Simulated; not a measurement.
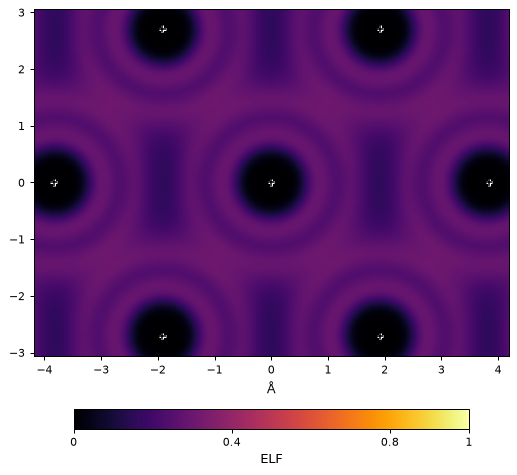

The electron localisation function on a plane through atoms (crosses mark nuclei in the plane).

Level of theory: Kohn-Sham DFT of a periodic cell, r2SCAN, built-in PAW.

Candidates:
A. Ge, a = 2.74 Å, b = 5.09 Å, c = 2.64 Å, α = 90.00°, β = 90.00°, γ = 90.00°. Space group Cmmm; a cell that goes back to a database of computed crystals (as listed there, or changed since), not necessarily the ambient phase.
B. Ti, a = 4.63 Å, b = 4.63 Å, c = 2.86 Å, α = 90.00°, β = 90.00°, γ = 120.00°. Space group P6/mmm; a cell that goes back to a database of computed crystals (as listed there, or changed since), not necessarily the ambient phase; computed pressure about −4 GPa in this cell.
C. In, a = 3.84 Å, b = 3.84 Å, c = 3.84 Å, α = 90.00°, β = 90.00°, γ = 90.00°. Space group Im-3m; a cell that goes back to a database of computed crystals (as listed there, or changed since), not necessarily the ambient phase; computed pressure about −2 GPa in this cell.

Which system is this?

Answer. Candidate C: In on the (101̄) plane of the conventional cell, which holds In. In–In (3.32 Å): the ELF is about 0.30 at the midpoint (no localised pair shows between them).

Time and hardware: 3 timed runs behind this (r2SCAN single point) took 4.2 to 11 s of wall time each, on 2 threads of various AMD EPYC and Intel Xeon processors. Launch command: `dft run input.yaml --threads 2 --pin off --max-ram 5632MiB --backend cpu --events-out ev --progress --plain --runs-dir out`. The hosts were shared, and the program was a development build.
